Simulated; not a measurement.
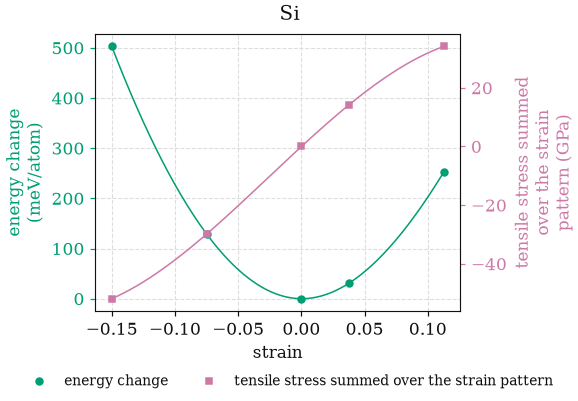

Energy change and tensile stress summed over the strain pattern against strain for Si, space group R-3 (No. 148).

The energy rises on both sides of the starting structure, which is therefore the lowest of these points. The energy change is 503 meV/atom at strain −0.1500 and 252 meV/atom at 0.1125; the lowest computed point is at strain 0.0000 (0 meV/atom). The tensile stress summed over the strain pattern rises from −51.9 GPa at strain −0.1500 to 34.1 GPa at 0.1125, and changes sign near 0.000.

Method: homogeneous strain of a crystal along one Voigt pattern with engineering shear, fractional coordinates fixed, by plane-wave density functional theory with PAW datasets, free energies less that of the undisturbed cell; scalar-relativistic. Level: r2SCAN, no spin polarisation.

wave cutoff 500 eV; k mesh 12×12×12; occupations Gaussian; smearing width 0.15 eV; k shift (0, 0, 0) (mesh steps); start relaxed; strain pattern (1, -1, 0, 0, 0, 0) (xx yy zz yz xz xy with engineering shear).

Starting cell:
```
CELL_PARAMETERS angstrom
4.71552 2.72251 1.88873
-4.71552 2.72251 1.88873
0.00000 -5.44502 1.88873
ATOMIC_POSITIONS crystal
Si 0.01615 0.71412 0.51758
Si 0.98385 0.28588 0.48242
Si 0.71242 0.71242 0.71242
Si 0.28588 0.48242 0.98385
Si 0.48242 0.98385 0.28588
Si 0.71412 0.51758 0.01615
Si 0.28758 0.28758 0.28758
Si 0.51758 0.01615 0.71412
```

Cost: 5 of the runs behind this (r2SCAN single point; inputs of 8 atoms) took 60 to 99 s of wall time each (median 81 s), on 2 threads of Arm Neoverse V2 or Intel Xeon 6975P-C (Granite Rapids). Launch command: `dft run input.yaml --threads 2 --pin off --max-ram 5120MiB --backend cpu --events-out ev --progress --plain --runs-dir out`. The hosts were shared with other jobs. The program was a development build.
